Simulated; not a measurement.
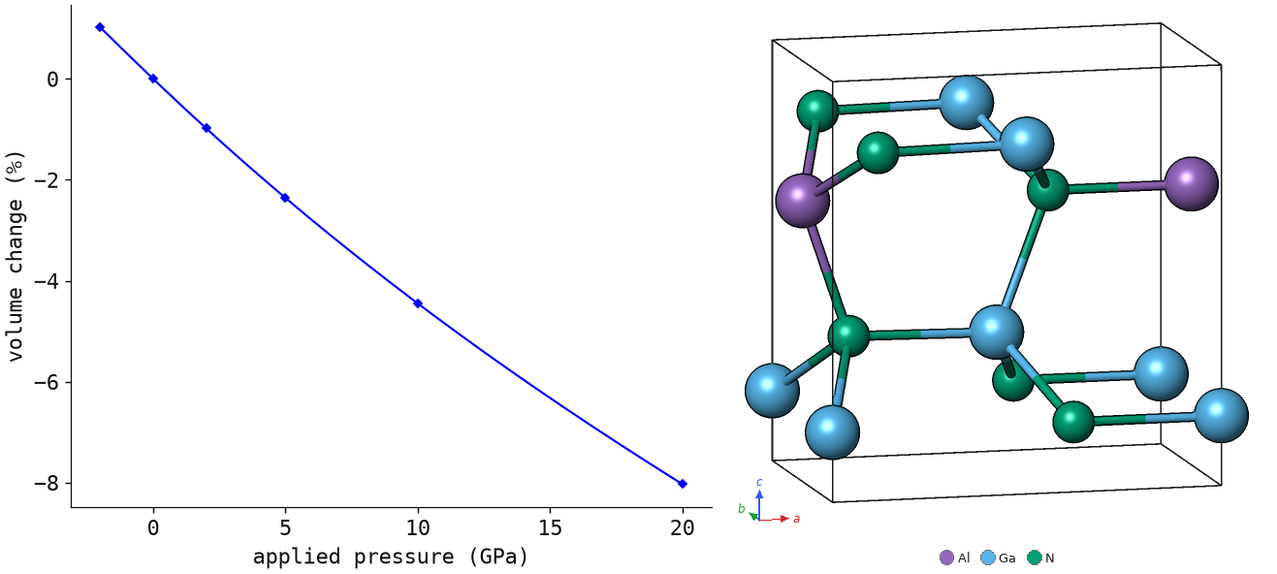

How it was computed, with an electronic-structure code: volume, enthalpy and cell of a crystal along a series of hydrostatic pressures at zero temperature, keeping its symmetry; changes are against the given cell; the k mesh follows the cell and the gap; plane waves with PAW datasets, Γ-centred k mesh. Level: r2SCAN, no spin polarisation.

```tsv
setting	value
wave cutoff	500 eV
occupations	Gaussian
k mesh at zero pressure	6×8×4
smearing width at zero pressure	0.02 eV
```

Structure:
```
CELL_PARAMETERS angstrom
5.13890 0.00000 0.00000
0.00000 3.16340 0.00000
-0.00370 0.00000 5.47700
ATOMIC_POSITIONS crystal
Al 0.00060 0.50000 0.66730
Ga 0.49920 0.50000 0.33510
Ga 0.49930 0.00000 0.83150
Ga 0.99990 0.00000 0.16620
N 0.11940 0.50000 0.34060
N 0.11730 0.00000 0.82590
N 0.62020 0.00000 0.16620
N 0.63180 0.50000 0.66730
```

Figure. Volume change against applied pressure for AlGa₃N₄, space group Pm (No. 6). The conventional cell is drawn beside the plot.

The volume change falls from 1.02 % at applied pressure −2 GPa to −8.03 % at 20 GPa.

Cost: 6 timed runs behind this (inputs of 8 atoms) took 30 s to 2.4 min of wall time each (median 41 s), on 2 threads of Arm Neoverse V1 or Intel Xeon 6975P-C (Granite Rapids). For example: r2SCAN cell relaxation, 2.4 min. The hosts were shared, so the times are rough. The program was a development build.
